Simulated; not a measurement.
System: ScAg.

Input

```
crystal:
  lattice:
    - [3.412, 0.0, 0.0]
    - [0.0, 3.412, 0.0]
    - [0.0, 0.0, 3.412]
  atoms:
    - { symbol: Ag, position: [0.0, 0.0, 0.0] }
    - { symbol: Sc, position: [0.5, 0.5, 0.5] }
hamiltonian:
  xc:
    exchange: hjs_pbesol
    correlation: pbesol
    exx: { coeff: 0.25, omega: 0.207 }
  pseudopotentials: { kind: paw }
  dispersion: d4
kpoints:
  mp_grid: { grid: [4, 4, 4] }
  band_path:
    path:
      - [[0.0, 0.0, 0.0], [0.0, 0.5, 0.0], [0.5, 0.5, 0.0], [0.0, 0.0, 0.0], [0.5, 0.5, 0.5], [0.0, 0.5, 0.0]]
      - [[0.5, 0.5, 0.0], [0.5, 0.5, 0.5]]
    npoints: 4
scf:
  occupations: { method: fermi_dirac, width: 0.02 }
  n_extra_bands: 6
output:
  forces: true
  stress: true
  eigenvalues: true
  fatbands: false
  write_density: true
  write_potential: true
  elf: true
  volumetric_format: npy
```

Command:

```sh
dft run input.yaml --threads 2 --pin off --max-ram 5632MiB --backend cpu --events-out ev --progress --plain --runs-dir out
```

Below, planes, directions and counts refer to the conventional cell (a = 3.41 Å, b = 3.41 Å, c = 3.41 Å, α = 90.00°, β = 90.00°, γ = 90.00°).

Space group Pm-3m; computed pressure about −4 GPa in this cell.

Level of theory: Kohn-Sham DFT of a periodic cell, HSEsol with D4, built-in PAW.

What can the converged valence pseudo-density and electron localisation function tell about the bonding?

Sc–Ag (2.95 Å): ρ is about 0.19 e/Å³ halfway; the ELF is about 0.25 at the midpoint (no shared electron pair shows on this line).

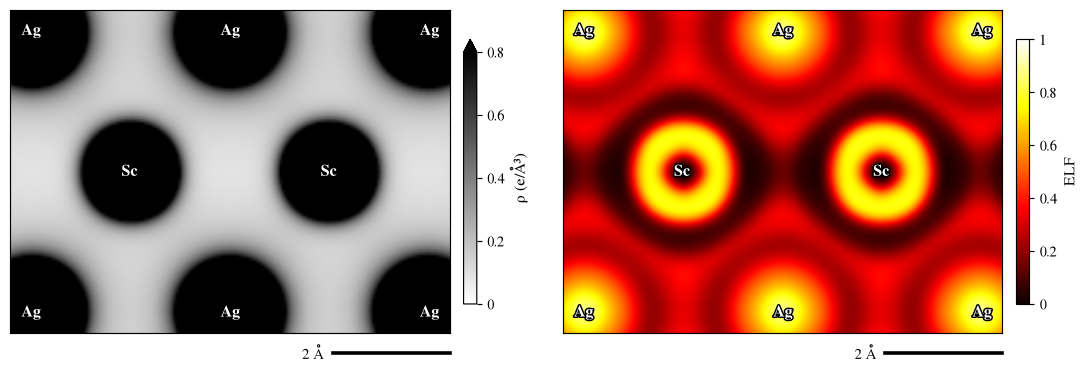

Computed valence pseudo-density and electron localisation function on the (11̄0) plane of the conventional cell, in this order. 

Time and hardware: the HSEsol+D4 band structure behind this (2 atoms in its input) needed 66 s of wall time on 2 threads of Arm Neoverse V1, with a peak memory of 0.7 GiB. The host was shared, so the time is rough. The program was a development build.
